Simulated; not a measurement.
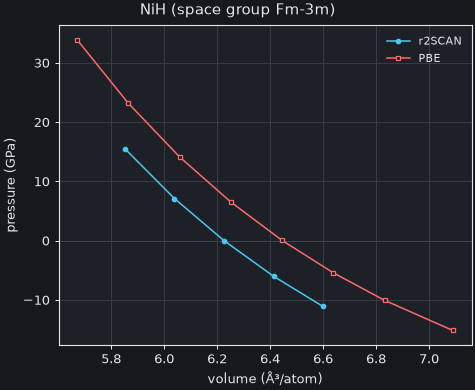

The figure shows the pressure against volume, with one curve for each functional, for NiH (space group Fm-3m).

Calculation: third-order Birch-Murnaghan fit to density functional energies at scaled volumes of the given relaxed cell, shape and atoms relaxed at each volume (as far as symmetry leaves them free); energies count from the fitted minimum; plane waves with PAW datasets, Γ-centred k mesh. All runs: no spin polarisation.

k mesh 20×20×20; occupations Gaussian; smearing width 0.1 eV.

Settings that differ: r2SCAN: wave cutoff 500 eV; PBE: wave cutoff 420 eV.

### Order the curves by fitted equilibrium volume, smallest first.

r2SCAN 6.225, PBE 6.445 Å³/atom.

### Order the curves by fitted bulk modulus, smallest first.

PBE 198, r2SCAN 218 GPa.

Keep in mind: no spin polarisation, a magnetic state may lie lower.

Cost: 13 of the runs behind this (inputs of 2 atoms) took 2.7 to 28 s of wall time each (median 3.8 s), on one thread of Arm Neoverse V1. The hosts were shared, so the times are rough. The program was a development build.
